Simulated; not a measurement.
Start from this file.

```cif
data_structure
_symmetry_space_group_name_H-M 'P 1'
_symmetry_Int_Tables_number 1
_cell_length_a 6.7624
_cell_length_b 6.7624
_cell_length_c 6.7624
_cell_angle_alpha 90.000
_cell_angle_beta 90.000
_cell_angle_gamma 90.000
_cell_volume 309.24
loop_
_atom_site_label
_atom_site_type_symbol
_atom_site_fract_x
_atom_site_fract_y
_atom_site_fract_z
_atom_site_occupancy
Rb1 Rb 0.00000 0.00000 0.00000 1
Br1 Br 0.50000 0.00000 0.00000 1
Rb2 Rb 0.00000 0.50000 0.50000 1
Br2 Br 0.50000 0.50000 0.50000 1
Rb3 Rb 0.50000 0.00000 0.50000 1
Br3 Br 0.00000 0.00000 0.50000 1
Rb4 Rb 0.50000 0.50000 0.00000 1
Br4 Br 0.00000 0.50000 0.00000 1
```

**Describe what this structure looks like.**

It has the composition RbBr. The structure has Fm-3m (No. 225) symmetry and a face-centred cubic lattice. The structure type is rock salt (NaCl type). Content of the cell: 4 Rb, 4 Br (Z = 4). The polyhedra are RbBr6 octahedra; they share corners and edges. The neighbours of Rb are six Br in an octahedral arrangement at 3.38 Å. Each Br atom is coordinated by six Rb in an octahedral arrangement at 3.38 Å. The bonds build a three-dimensional framework.

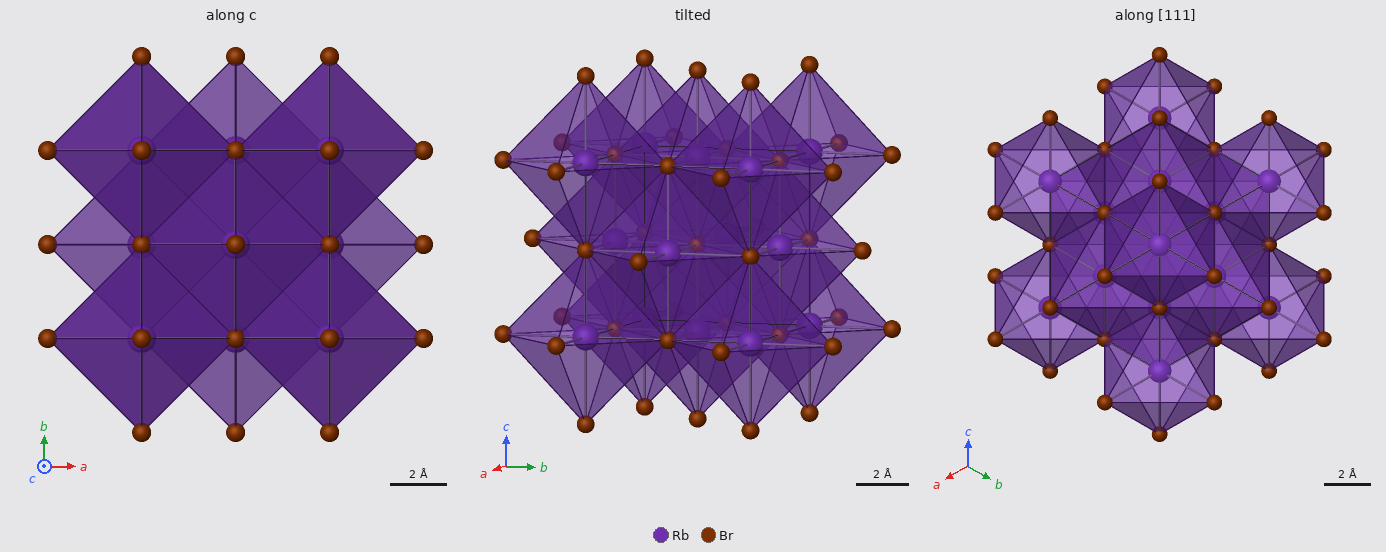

Structure drawing (polyhedral), viewed along the c axis, slightly off an axis and along [111]. Lines trace the edges of the conventional unit cell. A few atoms beyond the faces are included.

Origin of the cell: a structure as deposited in the Crystallography Open Database. The cell was then strained or its atoms displaced on purpose. It went into a calculation with the program.

Timing: the run behind this (2 atoms in its input) took 1.8 s on one thread of Intel Xeon 6975P-C (Granite Rapids), with a peak memory of 0.4 GiB. Launch command: `dft run input.yaml --threads 1 --pin off --max-ram 3072MiB --backend cpu --events-out ev --progress --plain --runs-dir out`. The host was shared, and the program was a development build.
